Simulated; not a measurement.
System: WS₂, space group P6_3/mmc (No. 194).

The given structure:
```
CELL_PARAMETERS angstrom
-3.15421 0.00000 0.00000
-1.57710 -2.73162 0.00000
0.00000 0.00000 12.13991
ATOMIC_POSITIONS crystal
W 0.33333 0.33333 0.25000
W 0.66667 0.66667 0.75000
S 0.33333 0.33333 0.62029
S 0.66667 0.66667 0.12029
S 0.33333 0.33333 0.87971
S 0.66667 0.66667 0.37971
```

Calculation: rigid opening of a crystal across a plane by lengthening cell vector c along the normal, one cut a cell, unrelaxed, by plane-wave density functional theory with PAW datasets, free energies less that of the undisturbed cell; scalar-relativistic. Level: PBE with D3(BJ), no spin polarisation.

| setting | value |
| --- | --- |
| wave cutoff | 420 eV |
| k mesh | 10×10×3 |
| occupations | Gaussian |
| smearing width | 0.05 eV |
| k shift | (0, 0, 0) (mesh steps) |
| start | relaxed |
| height of the cut | 0 (fraction of cell vector c) |

What does the calculation give for the separation energy, traction and gap on the k mesh against opening? The opening takes the values −0.30, −0.15, 0.00, 0.25, 0.50, 0.75, 1.00, 1.50, 2.00, 3.00, 4.50, 6.00 Å.

The energy rises on both sides of the starting structure, which is therefore the lowest of these points. The separation energy is 71.1 mJ/m² at opening −0.30 Å and 555.6 mJ/m² at 6.00 Å; the lowest computed point is at opening 0.00 Å (0.0 mJ/m²). The traction goes from −5.58 GPa at opening −0.30 Å to 0.11 GPa at 6.00 Å, not monotonically, with a high of 2.55 GPa at 0.75 Å. The gap on the k mesh stays open and runs from 0.786 eV at opening −0.30 Å to 1.430 eV at 6.00 Å.

```json
{"opening (Å)": "-0.30", "separation energy (mJ/m²)": "71.1", "traction (GPa)": "-5.58", "gap on the k mesh (eV)": "0.786"}
{"opening (Å)": "-0.15", "separation energy (mJ/m²)": "14.9", "traction (GPa)": "-2.16", "gap on the k mesh (eV)": "0.880"}
{"opening (Å)": "0.00", "separation energy (mJ/m²)": "0.0", "traction (GPa)": "0.00", "gap on the k mesh (eV)": "0.959"}
{"opening (Å)": "0.25", "separation energy (mJ/m²)": "26.8", "traction (GPa)": "1.86", "gap on the k mesh (eV)": "1.063"}
{"opening (Å)": "0.50", "separation energy (mJ/m²)": "83.0", "traction (GPa)": "2.50", "gap on the k mesh (eV)": "1.143"}
{"opening (Å)": "0.75", "separation energy (mJ/m²)": "147.0", "traction (GPa)": "2.55", "gap on the k mesh (eV)": "1.206"}
{"opening (Å)": "1.00", "separation energy (mJ/m²)": "208.6", "traction (GPa)": "2.35", "gap on the k mesh (eV)": "1.256"}
{"opening (Å)": "1.50", "separation energy (mJ/m²)": "311.6", "traction (GPa)": "1.76", "gap on the k mesh (eV)": "1.326"}
{"opening (Å)": "2.00", "separation energy (mJ/m²)": "385.9", "traction (GPa)": "1.24", "gap on the k mesh (eV)": "1.368"}
{"opening (Å)": "3.00", "separation energy (mJ/m²)": "473.8", "traction (GPa)": "0.60", "gap on the k mesh (eV)": "1.409"}
{"opening (Å)": "4.50", "separation energy (mJ/m²)": "531.2", "traction (GPa)": "0.23", "gap on the k mesh (eV)": "1.426"}
{"opening (Å)": "6.00", "separation energy (mJ/m²)": "555.6", "traction (GPa)": "0.11", "gap on the k mesh (eV)": "1.430"}
```

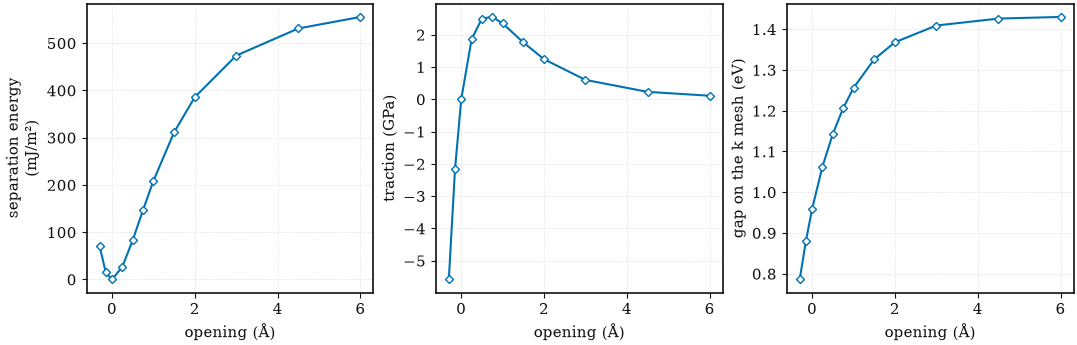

Note: odd k mesh can miss points on the zone edge.

Cost: 12 of the runs behind this (PBE+D3(BJ) single point; inputs of 6 atoms) took 3.1 to 5.2 s of wall time each (median 4.1 s), on 2 threads of Arm Neoverse V2. Launch command: `dft run input.yaml --threads 2 --pin off --max-ram 5120MiB --backend cpu --events-out ev --progress --plain --runs-dir out`. The hosts were shared with other jobs. The program was a development build.
